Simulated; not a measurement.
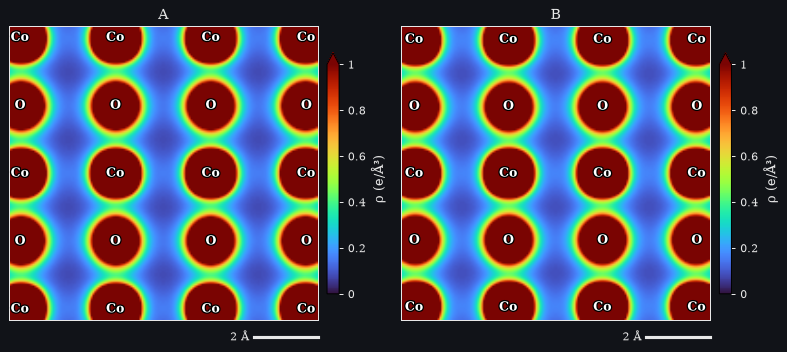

CoO. The valence pseudo-density of two cells that differ in size, on the (110) plane of each (indices in the axes of the calculation cell), at one length scale and on one colour scale; one has 9.2 and the other 9.6 Å³ an atom.

All numbers below come from Kohn-Sham DFT of a periodic cell, PBE, built-in PAW.

Core electrons are frozen (PAW), and the valence fields are smoothed inside the atomic spheres.

The larger cell:

```cif
data_structure
_symmetry_space_group_name_H-M 'P 1'
_symmetry_Int_Tables_number 1
_cell_length_a 2.9981
_cell_length_b 2.9981
_cell_length_c 2.9981
_cell_angle_alpha 119.605
_cell_angle_beta 119.605
_cell_angle_gamma 90.686
_cell_volume 19.17
loop_
_atom_site_label
_atom_site_type_symbol
_atom_site_fract_x
_atom_site_fract_y
_atom_site_fract_z
_atom_site_occupancy
Co1 Co 0.00000 0.00000 0.00000 1
O1 O 0.50000 0.50000 0.00000 1
```

The smaller cell: a = 2.958 Å, b = 2.958 Å, c = 2.958 Å, α = 119.60°, β = 119.60°, γ = 90.69°.

Which is the denser cell? Describe the effect of the change.

Answer. Panel B is the smaller cell, by 4 % in volume. From the larger cell to the smaller, one Co–O contact goes from 2.13 to 2.10 Å, and the density at its midpoint from 0.41 to 0.44 e/Å³; the pressure goes from 0.0 to 7 GPa; the largest moment (Co) goes from 2.5 to 2.4 μB.

Of two timed runs behind this (PBE single point; inputs of 2 atoms), the shorter took 9.7 s of wall time and the longer 9.9 s, on one thread of Intel Xeon at 2.3 GHz. Launch command: `dft run input.yaml --threads 1 --pin off --max-ram 3584MiB --backend cpu --events-out ev --progress --plain --runs-dir out`. The hosts were shared, so the times are rough. The program was a development build.
